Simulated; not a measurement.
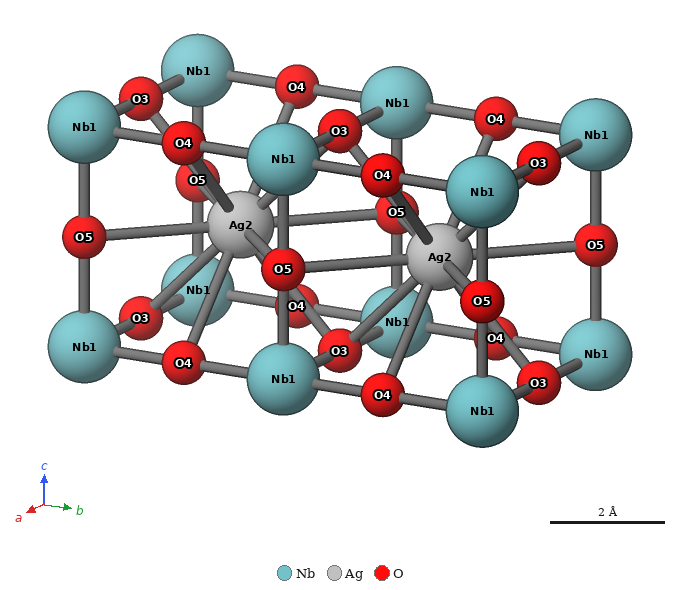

**Figure 1.** The starting structure (ball-and-stick view of the cell of the calculation, repeated 1 × 2 × 1, seen at an oblique angle; atoms are numbered from 1 in the order of the input). An atom can appear more than once, as a periodic image.

Geometry relaxation, with input and output: NbAgO$_{3}$ (part 1 of 2)

NbAgO$_{3}$ (Pm-3m, 5 atoms in the cell), computed with DFT, PBE, plane waves, PAW, no spin polarisation.

The structure derives from a Materials Project entry. Figures and captions count atoms from 1; the log counts them from 0 in places.

**The program's output**
```
Engine: dft, aarch64-unknown-linux-gnu
Pseudopotentials: kind: paw
Pseudopotential: Nb, paw, valence charge 13, recommended cutoff 420 eV (normal), Nb.paw
Pseudopotential: Ag, paw, valence charge 19, recommended cutoff 420 eV (normal), Ag.paw
Pseudopotential: O, paw, valence charge 6, recommended cutoff 420 eV (normal), O.paw
Functional definition: PBE
  parameter kappa = 0.804
  parameter beta = 0.06672455060314922
  exchange = pbe_x(kappa = kappa, mu = beta*pi^2/3)
  correlation = pbe_c(beta = beta)
Crystal: 5 atoms, lattice volume = 65.158 Å³
Basis set: ecut = 420 eV, 1309 PW (Γ), exchange–correlation on 54×54×54 points (8 copies of the dense FFT grid, shifted against one another)
Bands: 30, of which v1, the nominal top of the filled ones, is band 25 counted from 1 (24 counted from 0)
Symmetry: 48 space group operations
Space group: Pm-3m (ITA 221), of the structure as read, at distance tolerance 4.0e-5 Å
k-points: 20 of 216
Non-local potential: Nb, projectors of the file, l = 0: 3, l = 1: 2, l = 2: 2, l = 3: 1
Non-local potential: Ag, projectors of the file, l = 0: 3, l = 1: 2, l = 2: 2, l = 3: 1
Non-local potential: O, projectors of the file, l = 0: 2, l = 1: 2, l = 2: 1
PAW form: soft (Blöchl's): semilocal exchange-correlation on the pseudo side does not see the compensation charge
PAW one-centre angular grid: Nb, 590 points (default); XC on 64 Gauss nodes
PAW one-centre angular grid: Ag, 590 points (default); XC on 64 Gauss nodes
PAW one-centre angular grid: O, 110 points (default); XC on 64 Gauss nodes
Initial density: superposition of atomic densities (neutral atoms: chi_scale 0, normalization atom), corrected by the library's trained network
Initial wavefunctions: pseudopotential atomic-orbital guess
Functional: x = pbe(κ = 0.804, μ = 0.2195149727645171), c = pbe(β = 0.06672455060314922)
SCF iter   1: F=—  HF=-13846.785568 eV  |F-HF|=—  |Δ(HF+E_count)|=         —  Δρ=2.42e-3  dr2=3.71e-3  ethr=1.77e-3  ⟨swp⟩=6.2  Hψ=2304  notcnv=0
preconditioner: auto → Resta (q_TF=auto, 2.611 Å⁻¹)  ε∞=9.7  [insulator: Δε(μ)=1.436 eV  Ē_g=9.113 eV  σ=0.020 eV  W_gap=1.00  n_scr=18 (ndim 8)  ℏωp=26.8 eV  f_vac=0.007  D(μ)=0.00/eV (n_scr^D=0)  ε∞_Penn≈9.7]
SCF iter   2: F=—  HF=-13846.787019 eV  |F-HF|=—  |Δ(HF+E_count)|=   1.45e-3  Δρ=1.08e-3  dr2=9.11e-4  ethr=7.43e-6  ⟨swp⟩=2.0  Hψ=1159  notcnv=0  defer=7
SCF iter   3: F=—  HF=-13846.786865 eV  |F-HF|=—  |Δ(HF+E_count)|=   1.54e-4  Δρ=2.05e-4  dr2=5.22e-5  ethr=1.82e-6  ⟨swp⟩=2.8  Hψ=993  notcnv=0  defer=7
SCF iter   4: F=—  HF=-13846.786013 eV  |F-HF|=—  |Δ(HF+E_count)|=   8.52e-4  Δρ=7.59e-5  dr2=5.31e-6  ethr=1.04e-7  ⟨swp⟩=2.0  Hψ=899  notcnv=0  defer=7
SCF iter   5: F=—  HF=-13846.786011 eV  |F-HF|=—  |Δ(HF+E_count)|=   1.70e-6  Δρ=2.29e-5  dr2=2.73e-7  ethr=1.06e-8  ⟨swp⟩=2.9  Hψ=1163  notcnv=0  defer=7
SCF iter   6: F=-13846.786011 eV  HF=-13846.786011 eV  |F-HF|=6.38e-9  |Δ(HF+E_count)|=   2.64e-8  Δρ=8.57e-6  dr2=3.62e-8  ethr=2.00e-10  ⟨swp⟩=4.0  Hψ=1923  notcnv=0
SCF 1 converged in 6 iterations: F = -13846.786011 eV  dr2 = 3.62e-8
  greatest PAW one-centre occupation: 1.000 electrons in one spin orbital (limit 2), on the Ag atom at site 1 (counted from 0), in its partial waves of l = 0
relax step   1: F+E_penalty+E_count = -13846.78601107 eV  Δ(F+E_penalty+E_count) = +0.000e0 eV  max|allowed force component| = 3.413e-29 eV/Å  Δτ_max = 0.0000 Å  P = -4.272 GPa  Ω = 65.158 Å³  (6 SCF iters, dr2 threshold 1.00e-7 eV, accepted)
Crystal: 5 atoms, lattice volume = 63.371 Å³
Basis set: ecut = 420 eV, 1237 PW (Γ), exchange–correlation on 54×54×54 points (8 copies of the dense FFT grid, shifted against one another)
Initial density: handed on by an earlier stage of this run
Initial wavefunctions: those handed on with the density
iter 1 solved again at ethr=1.92e-5 eV; its pass at ethr=3.10e-3 eV (dr2=9.61e-3 eV) is discarded
SCF iter   1: F=—  HF=-13846.814897 eV  |F-HF|=—  |Δ(HF+E_count)|=         —  Δρ=4.64e-3  dr2=9.96e-3  ethr=1.92e-5  ⟨swp⟩=1.1  Hψ=2998  notcnv=0
preconditioner: auto → Resta (q_TF=auto, 2.623 Å⁻¹)  ε∞=9.5  [insulator: Δε(μ)=1.458 eV  Ē_g=9.304 eV  σ=0.020 eV  W_gap=1.00  n_scr=18 (ndim 8)  ℏωp=27.2 eV  f_vac=0.005  D(μ)=0.00/eV (n_scr^D=0)  ε∞_Penn≈9.5]
SCF iter   2: F=—  HF=-13846.812787 eV  |F-HF|=—  |Δ(HF+E_count)|=   2.11e-3  Δρ=1.85e-3  dr2=1.58e-3  ethr=1.92e-5  ⟨swp⟩=2.0  Hψ=968  notcnv=0
SCF iter   3: F=—  HF=-13846.812502 eV  |F-HF|=—  |Δ(HF+E_count)|=   2.85e-4  Δρ=4.36e-4  dr2=7.15e-5  ethr=3.16e-6  ⟨swp⟩=2.1  Hψ=906  notcnv=0
SCF iter   4: F=—  HF=-13846.811610 eV  |F-HF|=—  |Δ(HF+E_count)|=   8.92e-4  Δρ=7.02e-5  dr2=1.64e-6  ethr=1.43e-7  ⟨swp⟩=2.7  Hψ=1127  notcnv=0
iter 5 did not close the SCF: its close was put off for the readings that it lacked (scf_convergence_deferred on its scf_iter line)
SCF iter   5: F=-13846.811612 eV  HF=-13846.811612 eV  |F-HF|=5.14e-8  |Δ(HF+E_count)|=   1.94e-6  Δρ=2.38e-5  dr2=3.02e-7  ethr=3.29e-9  ⟨swp⟩=2.0  Hψ=1086  notcnv=0
SCF iter   6: F=-13846.811612 eV  HF=-13846.811612 eV  |F-HF|=3.79e-8  |Δ(HF+E_count)|=   7.21e-8  Δρ=6.51e-6  dr2=2.65e-8  ethr=6.04e-10  ⟨swp⟩=2.0  Hψ=2224  notcnv=0
SCF 2 converged in 6 iterations: F = -13846.811612 eV  dr2 = 2.65e-8
relax step   2: F+E_penalty+E_count = -13846.81161175 eV  Δ(F+E_penalty+E_count) = -2.560e-2 eV  max|allowed force component| = 1.595e-29 eV/Å  Δτ_max = 0.0000 Å  P = +0.964 GPa  Ω = 63.371 Å³  energy of the carried Pulay correction = +6.434e-3 eV  (6 SCF iters, dr2 threshold 5.00e-7 eV, accepted)
Crystal: 5 atoms, lattice volume = 63.692 Å³
iter 1 solved again at ethr=8.53e-7 eV; its pass at ethr=3.10e-3 eV (dr2=4.27e-4 eV) is discarded
SCF iter   1: F=—  HF=-13846.812338 eV  |F-HF|=—  |Δ(HF+E_count)|=         —  Δρ=8.51e-4  dr2=3.38e-4  ethr=8.53e-7  ⟨swp⟩=2.2  Hψ=2972  notcnv=0
preconditioner: auto → Resta (q_TF=auto, 2.620 Å⁻¹)  ε∞=9.6  [insulator: Δε(μ)=1.413 eV  Ē_g=9.252 eV  σ=0.020 eV  W_gap=1.00  n_scr=18 (ndim 8)  ℏωp=27.1 eV  f_vac=0.006  D(μ)=0.00/eV (n_scr^D=0)  ε∞_Penn≈9.6]
SCF iter   2: F=—  HF=-13846.811378 eV  |F-HF|=—  |Δ(HF+E_count)|=   9.59e-4  Δρ=3.47e-4  dr2=5.65e-5  ethr=6.76e-7  ⟨swp⟩=2.3  Hψ=831  notcnv=0
SCF iter   3: F=—  HF=-13846.811368 eV  |F-HF|=—  |Δ(HF+E_count)|=   1.07e-5  Δρ=7.79e-5  dr2=2.24e-6  ethr=1.13e-7  ⟨swp⟩=2.1  Hψ=896  notcnv=0
iter 4 did not close the SCF: its close was put off for the readings that it lacked (scf_convergence_deferred on its scf_iter line)
SCF iter   4: F=-13846.811368 eV  HF=-13846.811368 eV  |F-HF|=2.10e-8  |Δ(HF+E_count)|=   5.47e-7  Δρ=1.28e-5  dr2=7.86e-8  ethr=4.49e-9  ⟨swp⟩=2.8  Hψ=1074  notcnv=0
iter 5 did not close the SCF: its close was put off for the readings that it lacked (scf_convergence_deferred on its scf_iter line)
SCF iter   5: F=-13846.811368 eV  HF=-13846.811368 eV  |F-HF|=3.36e-9  |Δ(HF+E_count)|=   5.20e-8  Δρ=5.09e-6  dr2=1.33e-8  ethr=1.57e-10  ⟨swp⟩=2.0  Hψ=1090  notcnv=0
SCF iter   6: F=-13846.811368 eV  HF=-13846.811368 eV  |F-HF|=1.22e-9  |Δ(HF+E_count)|=   2.91e-9  Δρ=1.19e-6  dr2=9.02e-10  ethr=2.66e-11  ⟨swp⟩=2.0  Hψ=1750  notcnv=0
SCF 3 converged in 6 iterations: F = -13846.811368 eV  dr2 = 9.02e-10
relax step   3: F+E_penalty+E_count = -13846.81136832 eV  Δ(F+E_penalty+E_count) = +2.434e-4 eV  max|allowed force component| = 3.608e-29 eV/Å  Δτ_max = 0.0000 Å  P = -0.036 GPa  Ω = 63.692 Å³  energy of the carried Pulay correction = +5.263e-3 eV  (6 SCF iters, dr2 threshold 5.00e-7 eV, accepted)
Initial wavefunctions: pseudopotential atomic-orbital guess (no wavefunctions were taken with the density)
iter 1 solved again at ethr=8.56e-8 eV; its pass at ethr=3.10e-3 eV (dr2=4.28e-5 eV) is discarded
SCF iter   1: F=—  HF=-13846.807808 eV  |F-HF|=—  |Δ(HF+E_count)|=         —  Δρ=1.69e-4  dr2=2.53e-6  ethr=8.56e-8  ⟨swp⟩=3.2  Hψ=3864  notcnv=0
preconditioner: auto → Resta (q_TF=auto, 2.620 Å⁻¹)  ε∞=9.6  [insulator: Δε(μ)=1.419 eV  Ē_g=9.254 eV  σ=0.020 eV  W_gap=1.00  n_scr=18 (ndim 8)  ℏωp=27.1 eV  f_vac=0.006  D(μ)=0.00/eV (n_scr^D=0)  ε∞_Penn≈9.6]
SCF iter   2: F=—  HF=-13846.806927 eV  |F-HF|=—  |Δ(HF+E_count)|=   8.80e-4  Δρ=8.17e-5  dr2=5.26e-7  ethr=5.07e-9  ⟨swp⟩=2.0  Hψ=1080  notcnv=0
SCF iter   3: F=—  HF=-13846.806928 eV  |F-HF|=—  |Δ(HF+E_count)|=   1.26e-6  Δρ=1.45e-5  dr2=4.30e-8  ethr=1.05e-9  ⟨swp⟩=2.0  Hψ=940  notcnv=0
SCF iter   4: F=—  HF=-13846.806929 eV  |F-HF|=—  |Δ(HF+E_count)|=   3.08e-8  Δρ=2.30e-6  dr2=1.23e-9  ethr=8.61e-11  ⟨swp⟩=2.0  Hψ=905  notcnv=0
SCF iter   5: F=—  HF=-13846.806929 eV  |F-HF|=—  |Δ(HF+E_count)|=  3.27e-10  Δρ=5.60e-7  dr2=1.73e-10  ethr=2.46e-12  ⟨swp⟩=2.1  Hψ=910  notcnv=0
SCF iter   6: F=-13846.806929 eV  HF=-13846.806929 eV  |F-HF|=2.36e-11  |Δ(HF+E_count)|=  1.64e-11  Δρ=1.96e-7  dr2=3.25e-11  ethr=1.00e-12  ⟨swp⟩=4.0  Hψ=1988  notcnv=0
SCF 4 converged in 6 iterations: F = -13846.806929 eV  dr2 = 3.25e-11
relax step   4: F+E_penalty+E_count = -13846.80692851 eV  Δ(F+E_penalty+E_count) = +4.440e-3 eV  max|allowed force component| = 1.959e-29 eV/Å  Δτ_max = 0.0000 Å  P = -0.161 GPa  Ω = 63.692 Å³  stress off target by 1.61e-1 GPa  SCF on the basis re-selected at this cell (its energy is not comparable with the rows above)  (6 SCF iters)
basis re-selected at this cell: Δ(F+E_penalty+E_count) = +4.440e-3 eV, ΔP = -0.126 GPa vs the last step (what re-selecting the basis moved, of the pressure what is left beyond the Pulay correction that the steps carried, after the strain that the cell walked since its last selection, with what the two solves' SCF thresholds leave and, on support functions, any second-order correction that the steps lacked; it is no measure of the basis error at this ecutwfc). This SCF's stress stands 1.61e-1 GPa from its target on what of the cell is left free (relax.cell.stress_tol is 5.00e-2 GPa) and its largest allowed force component is 1.96e-29 eV/Å (relax.f_tol is 5.00e-3 eV/Å): not within both, so this SCF does not close the relaxation
Crystal: 5 atoms, lattice volume = 63.640 Å³
iter 1 solved again at ethr=2.53e-8 eV; its pass at ethr=3.10e-3 eV (dr2=1.27e-5 eV) is discarded
SCF iter   1: F=—  HF=-13846.808033 eV  |F-HF|=—  |Δ(HF+E_count)|=         —  Δρ=1.49e-4  dr2=1.02e-5  ethr=2.53e-8  ⟨swp⟩=2.1  Hψ=2925  notcnv=0
preconditioner: auto → Resta (q_TF=auto, 2.621 Å⁻¹)  ε∞=9.6  [insulator: Δε(μ)=1.421 eV  Ē_g=9.260 eV  σ=0.020 eV  W_gap=1.00  n_scr=18 (ndim 8)  ℏωp=27.1 eV  f_vac=0.006  D(μ)=0.00/eV (n_scr^D=0)  ε∞_Penn≈9.6]
SCF iter   2: F=—  HF=-13846.807143 eV  |F-HF|=—  |Δ(HF+E_count)|=   8.90e-4  Δρ=5.15e-5  dr2=1.22e-6  ethr=2.04e-8  ⟨swp⟩=2.0  Hψ=1010  notcnv=0
SCF iter   3: F=—  HF=-13846.807143 eV  |F-HF|=—  |Δ(HF+E_count)|=   1.91e-7  Δρ=1.52e-5  dr2=9.57e-8  ethr=2.44e-9  ⟨swp⟩=2.0  Hψ=845  notcnv=0
iter 4 did not close the SCF: its close was put off for the readings that it lacked (scf_convergence_deferred on its scf_iter line)
SCF iter   4: F=-13846.807143 eV  HF=-13846.807143 eV  |F-HF|=2.04e-9  |Δ(HF+E_count)|=   1.42e-8  Δρ=2.49e-6  dr2=2.78e-9  ethr=1.91e-10  ⟨swp⟩=2.6  Hψ=1037  notcnv=0
iter 5 did not close the SCF: its close was put off for the readings that it lacked (scf_convergence_deferred on its scf_iter line)
SCF iter   5: F=-13846.807143 eV  HF=-13846.807143 eV  |F-HF|=2.04e-10  |Δ(HF+E_count)|=   2.71e-9  Δρ=7.09e-7  dr2=2.06e-10  ethr=5.56e-12  ⟨swp⟩=2.0  Hψ=894  notcnv=0
SCF iter   6: F=-13846.807143 eV  HF=-13846.807143 eV  |F-HF|=1.09e-11  |Δ(HF+E_count)|=  2.55e-10  Δρ=2.95e-7  dr2=5.02e-11  ethr=1.00e-12  ⟨swp⟩=1.0  Hψ=1725  notcnv=0
SCF 5 converged in 6 iterations: F = -13846.807143 eV  dr2 = 5.02e-11
relax step   5: F+E_penalty+E_count = -13846.80714268 eV  Δ(F+E_penalty+E_count) = -2.142e-4 eV  max|allowed force component| = 2.248e-29 eV/Å  Δτ_max = 0.0000 Å  P = -0.003 GPa  Ω = 63.640 Å³  energy of the carried Pulay correction = +1.875e-4 eV  (6 SCF iters, dr2 threshold 6.51e-8 eV, accepted)
iter 1 solved again at ethr=9.48e-8 eV; its pass at ethr=3.10e-3 eV (dr2=4.74e-5 eV) is discarded
SCF iter   1: F=—  HF=-13846.807914 eV  |F-HF|=—  |Δ(HF+E_count)|=         —  Δρ=2.11e-5  dr2=7.20e-8  ethr=9.48e-8  ⟨swp⟩=3.1  Hψ=3861  notcnv=0
preconditioner: auto → Resta (q_TF=auto, 2.621 Å⁻¹)  ε∞=9.6  [insulator: Δε(μ)=1.420 eV  Ē_g=9.260 eV  σ=0.020 eV  W_gap=1.00  n_scr=18 (ndim 8)  ℏωp=27.1 eV  f_vac=0.006  D(μ)=0.00/eV (n_scr^D=0)  ε∞_Penn≈9.6]
SCF iter   2: F=—  HF=-13846.807011 eV  |F-HF|=—  |Δ(HF+E_count)|=   9.03e-4  Δρ=9.75e-6  dr2=1.98e-8  ethr=1.44e-10  ⟨swp⟩=3.0  Hψ=1463  notcnv=0
SCF iter   3: F=—  HF=-13846.807011 eV  |F-HF|=—  |Δ(HF+E_count)|=   4.11e-9  Δρ=6.47e-6  dr2=7.65e-9  ethr=3.95e-11  ⟨swp⟩=1.0  Hψ=600  notcnv=0
SCF iter   4: F=—  HF=-13846.807011 eV  |F-HF|=—  |Δ(HF+E_count)|=   4.65e-9  Δρ=2.01e-6  dr2=6.87e-10  ethr=1.53e-11  ⟨swp⟩=2.5  Hψ=845  notcnv=0
SCF iter   5: F=—  HF=-13846.807011 eV  |F-HF|=—  |Δ(HF+E_count)|=  5.37e-10  Δρ=6.42e-7  dr2=7.87e-11  ethr=1.37e-12  ⟨swp⟩=1.9  Hψ=665  notcnv=0
SCF iter   6: F=-13846.807011 eV  HF=-13846.807011 eV  |F-HF|=5.46e-12  |Δ(HF+E_count)|=  3.64e-11  Δρ=3.66e-7  dr2=2.56e-11  ethr=1.00e-12  ⟨swp⟩=4.0  Hψ=1843  notcnv=0
SCF 6 converged in 6 iterations: F = -13846.807011 eV  dr2 = 2.56e-11
relax step   6: F+E_penalty+E_count = -13846.80701143 eV  Δ(F+E_penalty+E_count) = +1.313e-4 eV  max|allowed force component| = 2.669e-29 eV/Å  Δτ_max = 0.0000 Å  P = -0.005 GPa  Ω = 63.640 Å³  stress off target by 5.28e-3 GPa  SCF on the basis re-selected at this cell (its energy is not comparable with the rows above)  (6 SCF iters)
```

The PBE relaxation behind this (5 atoms in its input) took 4.2 s (wall time) on 4 threads of Arm Neoverse V2, with a peak memory of 0.38 GiB. Command: `dft run input.yaml --threads 4 --pin off --max-ram 5529MiB --backend cpu --events-out ev --progress --plain --runs-dir out`. The host was shared with other jobs. The program was a development build.
